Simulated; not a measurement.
Al8N8F (cell charge −1, with a compensating background) (cell with a defect)

Input file:

```
crystal:
  lattice:
    - [0.0, 0.0, 5.0180433219]
    - [-3.1302084199, -5.4216800216, 0.0]
    - [6.2604168399, 0.0, 0.0]
  atoms:
    - { symbol: Al, position: [0.4987716228, 0.3361005902, 0.1680502951] }
    - { symbol: Al, position: [0.5232254746, 0.3333333333, 0.6666666667] }
    - { symbol: Al, position: [0.4987716228, 0.8319497049, 0.1680502951] }
    - { symbol: Al, position: [0.4987716228, 0.8319497049, 0.6638994098] }
    - { symbol: Al, position: [1.0071416446, 0.1639054477, 0.8360945523] }
    - { symbol: Al, position: [1.0071416446, 0.1639054477, 0.3278108954] }
    - { symbol: Al, position: [1.0071416446, 0.6721891046, 0.8360945523] }
    - { symbol: Al, position: [0.9955388607, 0.6666666667, 0.3333333333] }
    - { symbol: "N", position: [0.8695805083, 0.3478285705, 0.1739142852] }
    - { symbol: "N", position: [0.9011716369, 0.3333333333, 0.6666666667] }
    - { symbol: "N", position: [0.8695805083, 0.8260857148, 0.1739142852] }
    - { symbol: "N", position: [0.8695805083, 0.8260857148, 0.6521714295] }
    - { symbol: "N", position: [0.3993474516, 0.1727210454, 0.8272789546] }
    - { symbol: "N", position: [0.3993474516, 0.1727210454, 0.3454420908] }
    - { symbol: "N", position: [0.3993474516, 0.6545579092, 0.8272789546] }
    - { symbol: "N", position: [0.3715664357, 0.6666666667, 0.3333333333] }
    - { symbol: F, position: [0.1323072435, 0.0, 0.0] }
  host:
    lattice:
      - [3.1302084199, 0.0, 0.0]
      - [-1.56510421, 2.7108400108, 0.0]
      - [0.0, 0.0, 5.0180433219]
    atoms:
      - { symbol: Al, position: [0.6666666667, 0.3333333333, 0.4992342259] }
      - { symbol: Al, position: [0.3333333333, 0.6666666667, 0.9992342259] }
      - { symbol: "N", position: [0.6666666667, 0.3333333333, 0.8807657741] }
      - { symbol: "N", position: [0.3333333333, 0.6666666667, 0.3807657741] }
total_charge: -1
basis:
  ecutwfc: 420
  xc_grid: 2
kpoints:
  mp_grid: { grid: [2, 2, 2], shift: [0.0, 0.0, 0.0] }
hamiltonian:
  xc: pbe
scf:
  occupations: { method: gaussian, width: 0.01 }
output:
  forces: true
  stress: false
  eigenvalues: true
  charged_corrections:
    defect_position: [0.20833333, 0.0, 0.0]
    epsilon: [[8.2944, 0.0, 0.0], [0.0, 8.2944, 0.0], [0.0, 0.0, 9.8365]]
  write_density: true
  write_potential: true
  elf: true
  volumetric_format: npy
relax:
  adjacent_minimum: "off"
  f_tol: 0.025
  max_steps: 45
```

Launched as:

```sh
dft run input.yaml --threads 4 --pin off --max-ram 8192MiB --backend cpu --events-out ev --progress --plain --runs-dir out
```

The fields are those of the relaxed geometry.

These are results of DFT PBE, scalar-relativistic, plane waves, PAW, not measurements.

Question: What will maps of the valence pseudo-density and electron localisation function show?

Answer: Al–N (1.84 Å): ρ is about 0.75 e/Å³ halfway; the ELF peaks at about 0.90 between the atoms (a polar covalent bond).
Al–F (1.88 Å): ρ at the midpoint is about 0.49 e/Å³; the ELF peaks at about 0.80 in the valence shell of F, 0.6 Å from its nucleus, and is about 0.60 at the midpoint.
Al–N (1.89 Å): the density is about 0.69 e/Å³ at the midpoint; the ELF peaks at about 0.90 between the atoms, as expected for a shared but strongly polarised pair.
Al–N (1.97 Å): ρ at the midpoint is about 0.6 e/Å³; the ELF peaks at about 0.90 between the atoms.

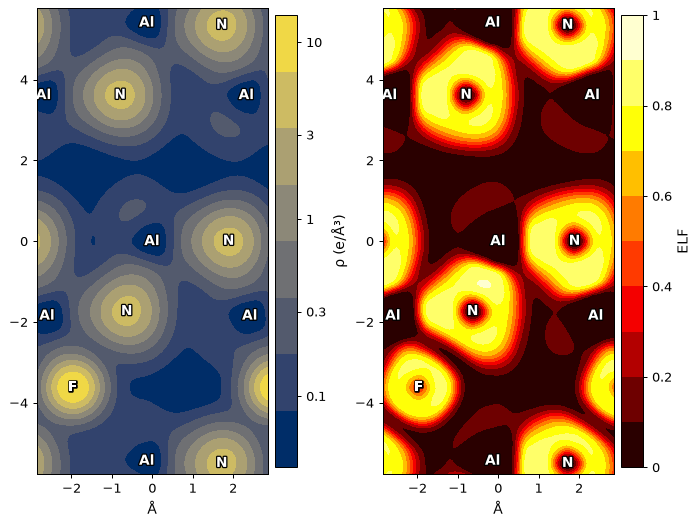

Computed valence pseudo-density and electron localisation function on the (011) plane of the calculation cell, in this order. 

The PBE relaxation behind this (17 atoms in its input) needed 3.3 s of wall time on 4 threads of Arm Neoverse V1, with a peak memory of 0.47 GiB. The machine was shared with other jobs. The program was a development build.
